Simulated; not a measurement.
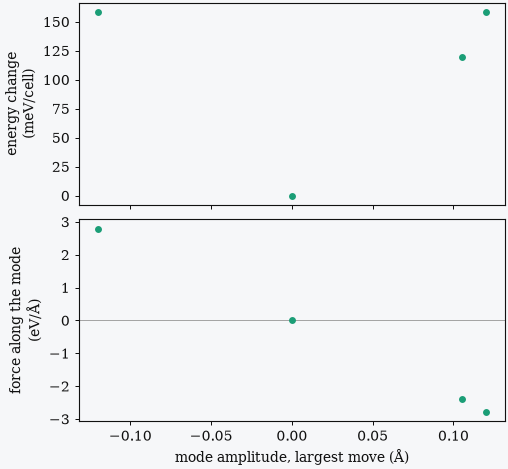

Plotted: energy change and force along the mode against mode amplitude for Si, space group I4_1/amd (No. 141).

Structure:
```xyz
2
Lattice="-2.4012 2.4012 1.3224 2.4012 -2.4012 1.3224 2.4012 2.4012 -1.3224" Properties=species:S:1:pos:R:3 pbc="T T T"
Si    2.4012    0.0000    0.6612
Si    0.0000    0.0000    1.3224
```

Displacement pattern for amplitude 1 (x, y, z for each atom, in the order of the cell):
| atom | x | y | z |
| --- | --- | --- | --- |
| Si1 | 0.71 | 0.71 | 0.00 |
| Si2 | −0.71 | −0.71 | 0.00 |

Method: a normal mode of the cell frozen into a crystal at growing amplitude, by plane-wave density functional theory with PAW datasets, free energies less that of the undisturbed cell; scalar-relativistic. Level: r2SCAN, no spin polarisation.

```
       setting                   value
   wave cutoff                  500 eV
        k mesh                26×26×26
   occupations                Gaussian
smearing width                 0.15 eV
       k shift  (0, 0, 0) (mesh steps)
         start                 relaxed
```

The points at mode amplitude −0.09, −0.03, 0.06 and 0.12 follow from computed ones by symmetry.

The points at mode amplitude −0.090 Å, −0.060 Å, −0.030 Å, 0.030 Å, 0.060 Å and 0.090 Å are left out of the plot. What values does the calculation give there?

```tsv
mode amplitude, largest move (Å)	energy change (meV/cell)	force along the mode (eV/Å)
-0.090	86.4	2.01
-0.060	37.2	1.28
-0.030	9.1	0.61
0.030	9.1	-0.61
0.060	37.2	-1.28
0.090	86.4	-2.01
```

Cost: 6 of the runs behind this (r2SCAN single point; inputs of 2 atoms) needed 68 s to 2 min of wall time each (median 69 s), on 1 to 2 threads of Arm Neoverse V2 or Intel Xeon at 2.5 GHz (Skylake/Cascade Lake). Launch command of the longest: `dft run input.yaml --threads 1 --pin off --max-ram 2560MiB --backend cpu --events-out ev --progress --plain --runs-dir out`. The hosts were shared with other jobs. The program was a development build.
